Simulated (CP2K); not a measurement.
# Energy of I along an even scaling of the cell

System: I (Fmmm, 1 atom in the cell).
Method: Kohn-Sham DFT of a periodic cell, PBEsol, GTH-PBE with UZH-TZVP basis, no spin polarisation (CP2K 2026.2).

The 6 runs differ only in the geometry, by an even scaling of the cell at fixed fractional positions. The structure derives from a Materials Project entry.

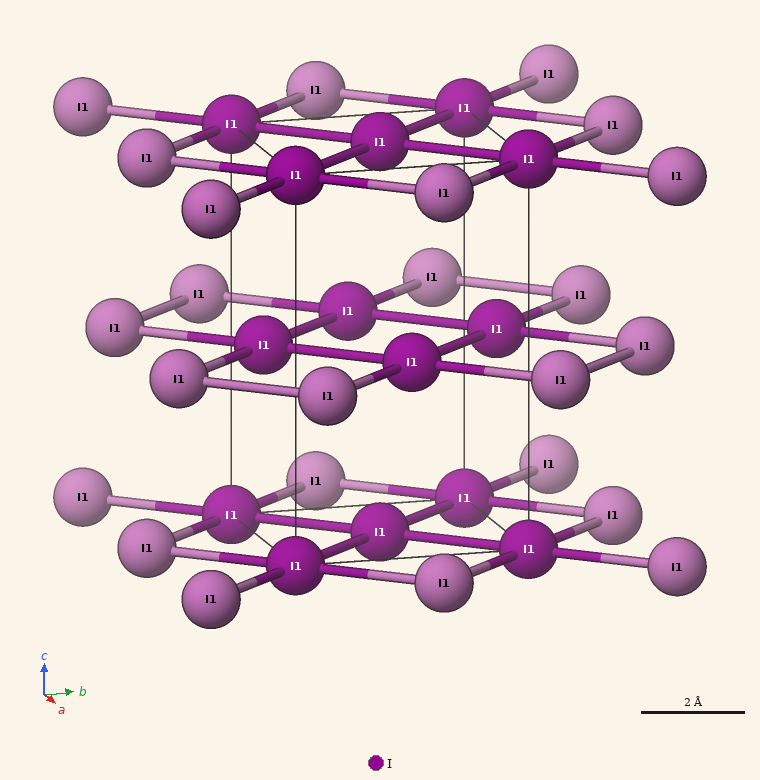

Figure 1. The structure of run 4 (ball-and-stick view of the cell 4 times as large as that of the calculation, set on its symmetry axes, seen slightly off an axis; neighbours outside the cell are drawn fainter; atoms are numbered from 1 in the order of the input). An atom can appear more than once, as a periodic image.

### Input of run 4
```
&GLOBAL
  PROJECT i_eos
  RUN_TYPE ENERGY_FORCE
  PRINT_LEVEL LOW
&END GLOBAL
&FORCE_EVAL
  METHOD QS
  STRESS_TENSOR ANALYTICAL
  &DFT
    BASIS_SET_FILE_NAME BASIS_MOLOPT_UZH
    POTENTIAL_FILE_NAME POTENTIAL_UZH
    WFN_RESTART_FILE_NAME previous-RESTART.kp
    &MGRID
      CUTOFF 450
      REL_CUTOFF 60
      NGRIDS 4
    &END MGRID
    &QS
      METHOD GPW
      EPS_DEFAULT 1.0E-10
    &END QS
    &KPOINTS
      SCHEME MONKHORST-PACK 9 9 9
      GAMMA_CENTERED T
      SYMMETRY T
      SYMMETRY_BACKEND SPGLIB
    &END KPOINTS
    &SCF
      SCF_GUESS RESTART
      EPS_SCF 1.0E-6
      MAX_SCF 100
      ADDED_MOS 8
      CHOLESKY OFF
      EPS_EIGVAL 1.0E-7
      &DIAGONALIZATION ON
        ALGORITHM STANDARD
      &END DIAGONALIZATION
      &MIXING ON
        METHOD BROYDEN_MIXING
        ALPHA 0.4
        BETA 1.5
        NBUFFER 8
      &END MIXING
      &SMEAR ON
        METHOD FERMI_DIRAC
        ELECTRONIC_TEMPERATURE [K] 580.226
      &END SMEAR
    &END SCF
    &XC
      &XC_FUNCTIONAL
        &GGA_X_PBE_SOL
        &END GGA_X_PBE_SOL
        &GGA_C_PBE_SOL
        &END GGA_C_PBE_SOL
      &END XC_FUNCTIONAL
    &END XC
    &PRINT
      &KPOINTS ON
      &END KPOINTS
      &MULLIKEN ON
      &END MULLIKEN
      &MO ON
        ENERGIES T
        OCCUPATION_NUMBERS T
        &EACH
          QS_SCF 0
        &END EACH
        ADD_LAST NUMERIC
      &END MO
    &END PRINT
  &END DFT
  &SUBSYS
    &CELL
      ABC 4.6000471968 4.5121844763 3.2465737017
      ALPHA_BETA_GAMMA 70.5836907608 67.6855441034 41.7307651358
      PERIODIC XYZ
    &END CELL
    &COORD
      I   0.0000000000 0.0000000000 0.0000000000
    &END COORD
    &KIND I
      BASIS_SET TZVP-MOLOPT-PBE-GTH-q7
      POTENTIAL GTH-PBE-q7
    &END KIND
    &PRINT
      &ATOMIC_COORDINATES ON
      &END ATOMIC_COORDINATES
      &CELL ON
      &END CELL
    &END PRINT
  &END SUBSYS
  &PRINT
    &FORCES ON
    &END FORCES
    &STRESS_TENSOR ON
    &END STRESS_TENSOR
  &END PRINT
&END FORCE_EVAL
```

Command:
```bash
OMP_NUM_THREADS=1 cp2k.psmp -i i_eos.inp -o i_eos.out
```

Run 3 has the same physical settings and fractional positions; its lattice vectors (Å) are:
```
   4.539112    0.000000    0.000000
   3.322751    2.963665    0.000000
   1.216361    0.236187    2.954239
```

### Results, with one run withheld

| run | volume per atom (Å³) | free energy per atom, from the lowest run given (meV) | pressure (GPa) |
| --- | --- | --- | --- |
| 1 | 38.120 | 6.00 | 1.55 |
| 2 | 38.931 | 0.00 | 0.83 |
| 3 | 39.742 | ? | ? |
| 4 | 41.364 | 0.91 | −0.84 |
| 5 | 42.175 | 6.29 | −1.27 |
| 6 | 42.986 | 13.70 | −1.65 |

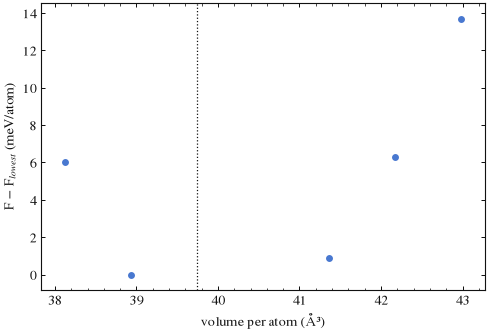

Figure 2. Free energy per atom of the runs given; the dotted line marks run 3.

What should run 3 give?

A cubic polynomial in V^(−2/3) (the Birch–Murnaghan form), fitted to the 5 runs given, misses them by under 0.01 meV per atom. With x = V^(−2/3) − 0.08460 Å⁻², it reads F = −1.9476 − 1847.9 x + 1.053e+06 x² + 8.8785e+06 x³ (meV per atom). At run 3 it gives −2.58 meV per atom, and the run itself gives −2.58. The slope of the fit gives a pressure −dF/dV of 0.20 GPa there, and the run prints 0.20 GPa. The fit has its minimum at 40.022 Å³ per atom, where V d²F/dV² gives 28 GPa. Cell shape and fractional positions are held, so this is the stiffness under even scaling; the relaxed bulk modulus wasn't computed and can be far lower in a crystal of layers, chains or molecules like this one.

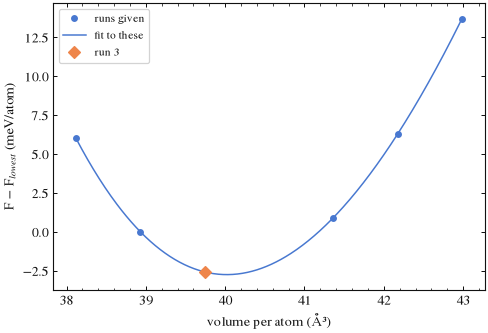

Figure 3. The fit and the withheld run.

### Some lines of the output (run 3)
```
[...]
 CELL| Volume [angstrom^3]:                                            39.741627
 CELL_REF| Volume [angstrom^3]:                                        39.741627
                        Smear method:                                FERMI_DIRAC
  Step     Update method      Time    Convergence         Total energy    Change
  Fermi energy:                                                 0.10115895532730
  Total energy:                                               -11.43270145641229
  Total energy (extrapolated to T->0):                        -11.43261502988615
 MO| E(Fermi):            0.101159 a.u.          2.752675 eV
```

Notes: The cell holds an odd number of electrons but the run has no spin polarisation.

Cost: 6 timed runs behind this (PBEsol single point) took 5.6 to 6.8 s of wall time each (median 6.2 s), on one thread of Arm Neoverse V2. The hosts were shared, so the times are rough.
